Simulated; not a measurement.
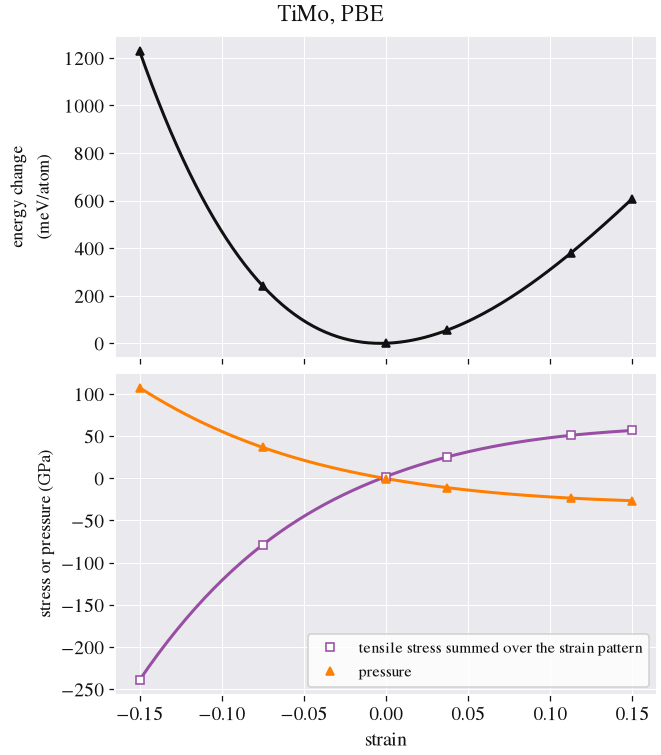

The plot gives the computed energy change, tensile stress summed over the strain pattern and pressure against strain for TiMo, space group Cmmm (No. 65).

Cell as given: a = 2.848 Å, b = 2.848 Å, c = 4.251 Å, α = 90.00°, β = 90.00°, γ = 111.95°; 2 atoms.

Computed with an electronic-structure code: homogeneous strain of a crystal along one Voigt pattern with engineering shear, fractional coordinates fixed, by plane-wave density functional theory with PAW datasets, free energies less that of the undisturbed cell, pressure positive in compression; scalar-relativistic. Level: PBE, no spin polarisation.

- wave cutoff: 420 eV
- k mesh: 18×18×12
- occupations: Gaussian
- smearing width: 0.15 eV
- k shift: (0, 0, 0) (mesh steps)
- start: as given
- strain pattern: (1, 1, 0, 0, 0, 0) (xx yy zz yz xz xy with engineering shear)

Give the values behind the plot as a table.

```
 strain  energy change (meV/atom)  tensile stress summed over the strain pattern (GPa)  pressure (GPa)
-0.1500                      1229                                                 -239             107
-0.0750                       241                                                  -79              37
 0.0000                         0                                                    2               0
 0.0375                        55                                                   25             -11
 0.1125                       378                                                   51             -24
 0.1500                       607                                                   57             -27
```

Keep in mind: reference crystal is not relaxed.

Cost: 6 of the runs behind this (PBE single point; inputs of 2 atoms) needed 13 to 20 s of wall time each (median 15 s), on one thread (processor not recorded). The program was a development build.
